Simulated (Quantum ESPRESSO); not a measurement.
**Projected density-of-states run of TiC (part 1 of 2)**

- system: TiC (Fm-3m, 2 atoms in the cell)
- method: Kohn-Sham DFT of a periodic cell, PBEsol, DFT+U, SSSP 1.3 efficiency PBE, no spin polarisation (Quantum ESPRESSO 7.5)

The structure derives from a Materials Project entry.

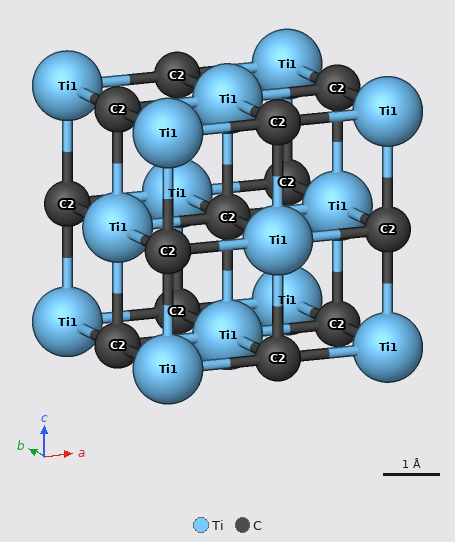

**Figure 1.** The structure as given in the input (ball-and-stick view of the cell 4 times as large as that of the calculation, set on its symmetry axes, seen slightly off an axis; atoms are numbered from 1 in the order of the input). An atom can appear more than once, as a periodic image.

### Input file
```
&CONTROL
  calculation = 'scf'
  prefix = 'pwscf'
  outdir = './tmp'
  pseudo_dir = './pseudo'
  tprnfor = .true.
  tstress = .true.
  disk_io = 'low'
/
&SYSTEM
  ibrav = 0
  nat = 2
  ntyp = 2
  ecutwfc = 55
  ecutrho = 440
  nbnd = 17
  input_dft = 'pbesol'
  occupations = 'smearing'
  smearing = 'fd'
  degauss = 0.00367493
/
&ELECTRONS
  conv_thr = 4d-10
  electron_maxstep = 120
  mixing_beta = 0.3
/
ATOMIC_SPECIES
Ti    47.8670 ti_pbe_v1.4.uspp.F.UPF
C     12.0110 C.pbe-n-kjpaw_psl.1.0.0.UPF
CELL_PARAMETERS angstrom
   0.0000000000    2.1657188437    2.1657188437
   2.1657188437    0.0000000000    2.1657188437
   2.1657188437    2.1657188437    0.0000000000
ATOMIC_POSITIONS crystal
Ti     0.0000000000    0.0000000000    0.0000000000
C      0.5000000000    0.5000000000    0.5000000000
K_POINTS automatic
11 11 11 0 0 0
HUBBARD {ortho-atomic}
U Ti-3d 4.0
```

### File pp_density.in
```
&INPUTPP
  prefix = 'pwscf'
  outdir = './tmp'
  filplot = 'density.dat'
  plot_num = 0
/
&PLOT
  nfile = 1
  filepp(1) = 'density.dat'
  iflag = 3
  output_format = 6
  fileout = 'density.cube'
/
```

### File pp_potential.in
```
&INPUTPP
  prefix = 'pwscf'
  outdir = './tmp'
  filplot = 'potential.dat'
  plot_num = 11
/
&PLOT
  nfile = 1
  filepp(1) = 'potential.dat'
  iflag = 3
  output_format = 6
  fileout = 'potential.cube'
/
```

### File nscf.in
```
&CONTROL
  calculation = 'nscf'
  prefix = 'pwscf'
  outdir = './tmp'
  pseudo_dir = './pseudo'
  disk_io = 'low'
/
&SYSTEM
  ibrav = 0
  nat = 2
  ntyp = 2
  ecutwfc = 55
  ecutrho = 440
  nbnd = 17
  input_dft = 'pbesol'
  occupations = 'tetrahedra_opt'
/
&ELECTRONS
  conv_thr = 1d-08
  electron_maxstep = 120
  mixing_beta = 0.3
  startingwfc = 'random'
/
ATOMIC_SPECIES
Ti    47.8670 ti_pbe_v1.4.uspp.F.UPF
C     12.0110 C.pbe-n-kjpaw_psl.1.0.0.UPF
CELL_PARAMETERS angstrom
   0.0000000000    2.1657188437    2.1657188437
   2.1657188437    0.0000000000    2.1657188437
   2.1657188437    2.1657188437    0.0000000000
ATOMIC_POSITIONS crystal
Ti     0.0000000000    0.0000000000    0.0000000000
C      0.5000000000    0.5000000000    0.5000000000
K_POINTS automatic
17 17 17 0 0 0
HUBBARD {ortho-atomic}
U Ti-3d 4.0
```

### File projwfc.in
```
&PROJWFC
  prefix = 'pwscf'
  outdir = './tmp'
  filpdos = 'p'
  Emin = 0
  Emax = 25
  DeltaE = 0.05
/
```

Run on 1 thread of Intel Xeon @ 2.50GHz (Skylake/Cascade Lake), 12 GiB of memory available, shared host.

Command:
```bash
OMP_NUM_THREADS=1 pw.x -in pw.in > pw.out
OMP_NUM_THREADS=1 pp.x -in pp_density.in > pp_density.out
OMP_NUM_THREADS=1 pp.x -in pp_potential.in > pp_potential.out
OMP_NUM_THREADS=1 pw.x -in nscf.in > nscf.out
OMP_NUM_THREADS=1 projwfc.x -in projwfc.in > projwfc.out
```

### Output
```
This program is part of the open-source Quantum ESPRESSO suite
     for quantum simulation of materials; please cite
         "P. Giannozzi et al., J. Phys.:Condens. Matter 21 395502 (2009);
         "P. Giannozzi et al., J. Phys.:Condens. Matter 29 465901 (2017);
         "P. Giannozzi et al., J. Chem. Phys. 152 154105 (2020);
          URL
     in publications or presentations arising from this work. More details at

     file C.pbe-n-kjpaw_psl.1.0.0.UPF: wavefunction(s)  2S 2P renormalized

     IMPORTANT: XC functional enforced from input :
     Exchange-correlation= PBESOL
                           (   1   4  10   8   0   0   0)
     Any further DFT definition will be discarded
     Please, verify this is what you really want

     Message from routine setup:
     using ibrav=0 with symmetry is DISCOURAGED, use correct ibrav instead

     G-vector sticks info
     --------------------
     sticks:   dense  smooth     PW     G-vecs:    dense   smooth      PW
     Sum        1027     511    163                21331     7631    1411

     Using Slab Decomposition

     bravais-lattice index     =            0
     lattice parameter (alat)  =       5.7878  a.u.
     unit-cell volume          =     137.0985 (a.u.)^3
     number of atoms/cell      =            2
     number of atomic types    =            2
     number of electrons       =        16.00
     number of Kohn-Sham states=           17
     kinetic-energy cutoff     =      55.0000  Ry
     charge density cutoff     =     440.0000  Ry
     scf convergence threshold =      4.0E-10
     mixing beta               =       0.3000
     number of iterations used =            8  plain     mixing
     Exchange-correlation= PBESOL
                           (   1   4  10   8   0   0   0)
     Hubbard projectors: ortho-atomic
     Hubbard parameters of DFT+U (Dudarev formulation) in eV:
     U(Ti-3d) =  4.0000

     Internal variables: lda_plus_u =T, lda_plus_u_kind = 0

     Internal variables: orbital_resolved =F, hub_pot_fix =F, apply_U = F

     celldm(1)=   5.787832  celldm(2)=   0.000000  celldm(3)=   0.000000
     celldm(4)=   0.000000  celldm(5)=   0.000000  celldm(6)=   0.000000

     crystal axes: (cart. coord. in units of alat)
               a(1) = (   0.000000   0.707107   0.707107 )
               a(2) = (   0.707107   0.000000   0.707107 )
               a(3) = (   0.707107   0.707107   0.000000 )

     reciprocal axes: (cart. coord. in units 2 pi/alat)
               b(1) = ( -0.707107  0.707107  0.707107 )
               b(2) = (  0.707107 -0.707107  0.707107 )
               b(3) = (  0.707107  0.707107 -0.707107 )

     PseudoPot. # 1 for Ti read from file:
     ti_pbe_v1.4.uspp.F.UPF
     Pseudo is Ultrasoft + core correction, Zval = 12.0
     Generated by new atomic code, or converted to UPF format
     Using radial grid of  851 points,  6 beta functions with:
                l(1) =   0
                l(2) =   0
                l(3) =   1
                l(4) =   1
                l(5) =   2
                l(6) =   2
     Q(r) pseudized with  6 coefficients,  rinner =    1.000   1.000   1.000
                                                       1.000   1.000

     PseudoPot. # 2 for C  read from file:
     C.pbe-n-kjpaw_psl.1.0.0.UPF
     Pseudo is Projector augmented-wave + core cor, Zval =  4.0
     Generated using "atomic" code by A. Dal Corso  v.5.1
     Shape of augmentation charge: PSQ
     Using radial grid of 1073 points,  4 beta functions with:
                l(1) =   0
                l(2) =   0
                l(3) =   1
                l(4) =   1
     Q(r) pseudized with 0 coefficients

     atomic species   valence    mass     pseudopotential
     Ti               12.00    47.86700     Ti( 1.00)
     C                 4.00    12.01100     C ( 1.00)

     48 Sym. Ops., with inversion, found

   Cartesian axes

     site n.     atom                  positions (alat units)
         1        Ti     tau(   1) = (   0.0000000   0.0000000   0.0000000  )
         2        C      tau(   2) = (   0.7071068   0.7071068   0.7071068  )

     number of k points=    56  Fermi-Dirac smearing, width (Ry)=  0.0037
                       cart. coord. in units 2pi/alat
        k(    1) = (   0.0000000   0.0000000   0.0000000), wk =   0.0015026
        k(    2) = (   0.0642824   0.0642824  -0.0642824), wk =   0.0120210
        k(    3) = (   0.1285649   0.1285649  -0.1285649), wk =   0.0120210
        k(    4) = (   0.1928473   0.1928473  -0.1928473), wk =   0.0120210
        k(    5) = (   0.2571297   0.2571297  -0.2571297), wk =   0.0120210
        k(    6) = (   0.3214122   0.3214122  -0.3214122), wk =   0.0120210
        k(    7) = (   0.1285649   0.0000000  -0.0000000), wk =   0.0090158
        k(    8) = (   0.1928473   0.0642824  -0.0642824), wk =   0.0360631
        k(    9) = (   0.2571297   0.1285649  -0.1285649), wk =   0.0360631
        k(   10) = (   0.3214122   0.1928473  -0.1928473), wk =   0.0360631
        k(   11) = (   0.3856946   0.2571297  -0.2571297), wk =   0.0360631
        k(   12) = (  -0.2571297  -0.3856946   0.3856946), wk =   0.0360631
        k(   13) = (  -0.1928473  -0.3214122   0.3214122), wk =   0.0360631
        k(   14) = (  -0.1285649  -0.2571297   0.2571297), wk =   0.0360631
        k(   15) = (  -0.0642824  -0.1928473   0.1928473), wk =   0.0360631
        k(   16) = (  -0.0000000  -0.1285649   0.1285649), wk =   0.0180316
        k(   17) = (   0.2571297   0.0000000  -0.0000000), wk =   0.0090158
        k(   18) = (   0.3214122   0.0642824  -0.0642824), wk =   0.0360631
        k(   19) = (   0.3856946   0.1285649  -0.1285649), wk =   0.0360631
        k(   20) = (   0.4499770   0.1928473  -0.1928473), wk =   0.0360631
        k(   21) = (  -0.1928473  -0.4499770   0.4499770), wk =   0.0360631
        k(   22) = (  -0.1285649  -0.3856946   0.3856946), wk =   0.0360631
        k(   23) = (  -0.0642824  -0.3214122   0.3214122), wk =   0.0360631
        k(   24) = (   0.0000000  -0.2571297   0.2571297), wk =   0.0180316
        k(   25) = (   0.3856946   0.0000000  -0.0000000), wk =   0.0090158
        k(   26) = (   0.4499770   0.0642824  -0.0642824), wk =   0.0360631
        k(   27) = (   0.5142595   0.1285649  -0.1285649), wk =   0.0360631
        k(   28) = (  -0.1285649  -0.5142595   0.5142595), wk =   0.0360631
        k(   29) = (  -0.0642824  -0.4499770   0.4499770), wk =   0.0360631
        k(   30) = (  -0.0000000  -0.3856946   0.3856946), wk =   0.0180316
        k(   31) = (   0.5142595   0.0000000  -0.0000000), wk =   0.0090158
        k(   32) = (   0.5785419   0.0642824  -0.0642824), wk =   0.0360631
        k(   33) = (  -0.0642824  -0.5785419   0.5785419), wk =   0.0360631
        k(   34) = (  -0.0000000  -0.5142595   0.5142595), wk =   0.0180316
        k(   35) = (   0.6428243  -0.0000000   0.0000000), wk =   0.0090158
        k(   36) = (  -0.0000000  -0.6428243   0.6428243), wk =   0.0180316
        k(   37) = (   0.2571297   0.1285649   0.0000000), wk =   0.0360631
        k(   38) = (   0.3214122   0.1928473  -0.0642824), wk =   0.0721262
        k(   39) = (   0.3856946   0.2571297  -0.1285649), wk =   0.0721262
        k(   40) = (  -0.2571297  -0.3856946   0.5142595), wk =   0.0721262
        k(   41) = (   0.3856946   0.1285649  -0.0000000), wk =   0.0360631
        k(   42) = (   0.4499770   0.1928473  -0.0642824), wk =   0.0721262
        k(   43) = (  -0.1928473  -0.4499770   0.5785419), wk =   0.0721262
        k(   44) = (  -0.1285649  -0.3856946   0.5142595), wk =   0.0721262
        k(   45) = (  -0.0642824  -0.3214122   0.4499770), wk =   0.0721262
        k(   46) = (   0.0000000  -0.2571297   0.3856946), wk =   0.0360631
        k(   47) = (   0.5142595   0.1285649   0.0000000), wk =   0.0360631
        k(   48) = (  -0.1285649  -0.5142595   0.6428243), wk =   0.0721262
        k(   49) = (  -0.0642824  -0.4499770   0.5785419), wk =   0.0721262
        k(   50) = (   0.0000000  -0.3856946   0.5142595), wk =   0.0360631
        k(   51) = (  -0.0642824  -0.5785419   0.7071068), wk =   0.0360631
        k(   52) = (  -0.0000000  -0.5142595   0.6428243), wk =   0.0360631
        k(   53) = (  -0.1928473  -0.4499770   0.7071068), wk =   0.0360631
        k(   54) = (  -0.1285649  -0.3856946   0.6428243), wk =   0.0721262
        k(   55) = (  -0.0642824  -0.4499770   0.7071068), wk =   0.0360631
        k(   56) = (   0.0000000  -0.3856946   0.6428243), wk =   0.0360631

     Dense  grid:    21331 G-vectors     FFT dimensions: (  40,  40,  40)

     Smooth grid:     7631 G-vectors     FFT dimensions: (  27,  27,  27)

     Check: negative core charge=   -0.000005

     Initial potential from superposition of free atoms

     starting charge      14.9999, renormalised to      16.0000

     negative rho (up, down):  1.219E-03 0.000E+00

     STARTING HUBBARD OCCUPATIONS:

     =================== HUBBARD OCCUPATIONS ===================
     ------------------------ ATOM    1 ------------------------
     Tr[ns(  1)] =   1.00000
     eigenvalues:
       0.100  0.100  0.100  0.100  0.100
     eigenvectors (columns):
       1.000  0.000  0.000  0.000  0.000
       0.000  1.000  0.000  0.000  0.000
       0.000  0.000  1.000  0.000  0.000
       0.000  0.000  0.000  1.000  0.000
       0.000  0.000  0.000  0.000  1.000
     occupation matrix ns (before diag.):
       0.100  0.000  0.000  0.000  0.000
       0.000  0.100  0.000  0.000  0.000
       0.000  0.000  0.100  0.000  0.000
       0.000  0.000  0.000  0.100  0.000
       0.000  0.000  0.000  0.000  0.100

     Number of occupied Hubbard levels =    1.0000

     Atomic wfc used for Hubbard projectors are orthogonalized

     Starting wfcs are   14 randomized atomic wfcs +    3 random wfcs

     Self-consistent Calculation

     iteration #  1     ecut=    55.00 Ry     beta= 0.30
     Davidson diagonalization with overlap
     ethr =  1.00E-02,  avg # of iterations =  4.4

     =================== HUBBARD OCCUPATIONS ===================
     ------------------------ ATOM    1 ------------------------
     Tr[ns(  1)] =   1.06384
     eigenvalues:
       0.067  0.067  0.067  0.165  0.165
     eigenvectors (columns):
      -0.000 -0.000 -0.000  0.399 -0.917
      -0.321  0.734 -0.599 -0.000  0.000
      -0.377  0.481  0.792 -0.000 -0.000
       0.000  0.000  0.000 -0.917 -0.399
       0.869  0.479  0.122  0.000 -0.000
     occupation matrix ns (before diag.):
       0.165 -0.000 -0.000  0.000  0.000
      -0.000  0.067 -0.000  0.000  0.000
      -0.000 -0.000  0.067  0.000  0.000
       0.000  0.000  0.000  0.165 -0.000
       0.000  0.000  0.000 -0.000  0.067

     Number of occupied Hubbard levels =    1.0638

     negative rho (up, down):  1.906E-03 0.000E+00

     total energy              =    -136.81165693 Ry
     estimated scf accuracy    <       1.39821595 Ry

     iteration #  2     ecut=    55.00 Ry     beta= 0.30
     Davidson diagonalization with overlap
     ethr =  8.74E-03,  avg # of iterations =  1.0

     negative rho (up, down):  1.668E-03 0.000E+00

     total energy              =    -137.06232554 Ry
     estimated scf accuracy    <       0.06550111 Ry

     iteration #  3     ecut=    55.00 Ry     beta= 0.30
     Davidson diagonalization with overlap
     ethr =  4.09E-04,  avg # of iterations =  1.4

     negative rho (up, down):  1.243E-03 0.000E+00

     total energy              =    -137.06890797 Ry
     estimated scf accuracy    <       0.02290394 Ry

     iteration #  4     ecut=    55.00 Ry     beta= 0.30
     Davidson diagonalization with overlap
     ethr =  1.43E-04,  avg # of iterations =  2.1

     negative rho (up, down):  8.164E-04 0.000E+00

     total energy              =    -137.07273017 Ry
     estimated scf accuracy    <       0.00257473 Ry

     iteration #  5     ecut=    55.00 Ry     beta= 0.30
     Davidson diagonalization with overlap
     ethr =  1.61E-05,  avg # of iterations =  2.4

     negative rho (up, down):  8.604E-04 0.000E+00

     total energy              =    -137.07268455 Ry
     estimated scf accuracy    <       0.00147381 Ry

     iteration #  6     ecut=    55.00 Ry     beta= 0.30
     Davidson diagonalization with overlap
     ethr =  9.21E-06,  avg # of iterations =  1.1

     negative rho (up, down):  8.357E-04 0.000E+00

     total energy              =    -137.07296776 Ry
     estimated scf accuracy    <       0.00002090 Ry

     iteration #  7     ecut=    55.00 Ry     beta= 0.30
     Davidson diagonalization with overlap
     ethr =  1.31E-07,  avg # of iterations =  2.1

     negative rho (up, down):  8.521E-04 0.000E+00

     total energy              =    -137.07296001 Ry
     estimated scf accuracy    <       0.00018952 Ry

     iteration #  8     ecut=    55.00 Ry     beta= 0.30
     Davidson diagonalization with overlap
     ethr =  1.31E-07,  avg # of iterations =  2.0

     negative rho (up, down):  8.573E-04 0.000E+00

     total energy              =    -137.07296978 Ry
     estimated scf accuracy    <       0.00001657 Ry

     iteration #  9     ecut=    55.00 Ry     beta= 0.30
     Davidson diagonalization with overlap
     ethr =  1.04E-07,  avg # of iterations =  1.0

     negative rho (up, down):  8.581E-04 0.000E+00

     total energy              =    -137.07297155 Ry
     estimated scf accuracy    <       0.00000026 Ry

     iteration # 10     ecut=    55.00 Ry     beta= 0.30
     Davidson diagonalization with overlap
     ethr =  1.62E-09,  avg # of iterations =  2.0

     negative rho (up, down):  8.580E-04 0.000E+00

     total energy              =    -137.07297161 Ry
     estimated scf accuracy    <          1.1E-09 Ry

     iteration # 11     ecut=    55.00 Ry     beta= 0.30
     Davidson diagonalization with overlap
     ethr =  7.14E-12,  avg # of iterations =  2.0

     negative rho (up, down):  8.580E-04 0.000E+00

     total energy              =    -137.07297162 Ry
     estimated scf accuracy    <          8.4E-10 Ry

     iteration # 12     ecut=    55.00 Ry     beta= 0.30
     Davidson diagonalization with overlap
     ethr =  5.25E-12,  avg # of iterations =  1.0

     negative rho (up, down):  8.581E-04 0.000E+00

     total energy              =    -137.07297162 Ry
     estimated scf accuracy    <          5.0E-10 Ry

     iteration # 13     ecut=    55.00 Ry     beta= 0.30
     Davidson diagonalization with overlap
     ethr =  3.14E-12,  avg # of iterations =  1.0

     negative rho (up, down):  8.581E-04 0.000E+00

     End of self-consistent calculation

     =================== HUBBARD OCCUPATIONS ===================
     ------------------------ ATOM    1 ------------------------
     Tr[ns(  1)] =   2.26234
     eigenvalues:
       0.156  0.156  0.156  0.331  0.331
     eigenvectors (columns):
      -0.000 -0.000 -0.000  0.267 -0.964
      -0.303  0.866 -0.398 -0.000  0.000
      -0.316  0.303  0.899 -0.000 -0.000
       0.000 -0.000  0.000 -0.964 -0.267
       0.899  0.398  0.182  0.000 -0.000
     occupation matrix ns (before diag.):
       0.331 -0.000 -0.000  0.000  0.000
      -0.000  0.156 -0.000  0.000  0.000
      -0.000 -0.000  0.156  0.000  0.000
       0.000  0.000  0.000  0.331 -0.000
       0.000  0.000  0.000 -0.000  0.156

     Number of occupied Hubbard levels =    2.2623

          k = 0.0000 0.0000 0.0000 (   941 PWs)   bands (ev):

   -42.3751 -18.4064 -18.4064 -18.4064   2.4313  16.2825  16.2825  16.2825
    16.6504  16.6504  16.6802  16.6802  16.6802  25.2886  28.5373  34.3480
    34.3480

          k = 0.0643 0.0643-0.0643 (   938 PWs)   bands (ev):

   -42.3695 -18.4460 -18.4102 -18.4102   2.6206  15.2024  15.2451  15.2451
    16.4700  16.4700  17.3208  18.1652  18.1652  25.6169  28.5923  34.1528
    34.2818

          k = 0.1286 0.1286-0.1286 (   932 PWs)   bands (ev):

   -42.3542 -18.5512 -18.4204 -18.4204   3.1651  13.6446  14.0665  14.0665
    16.8505  16.8505  17.8284  19.7127  19.7127  26.1187  28.5988  33.3498
    33.3498

          k = 0.1928 0.1928-0.1928 (   941 PWs)   bands (ev):

   -42.3340 -18.6865 -18.4338 -18.4338   3.9968  11.9963  13.1414  13.1414
    17.4018  17.4018  18.2958  21.1561  21.1561  25.5037  29.2780  31.9182
    31.9182

          k = 0.2571 0.2571-0.2571 (   941 PWs)   bands (ev):
```
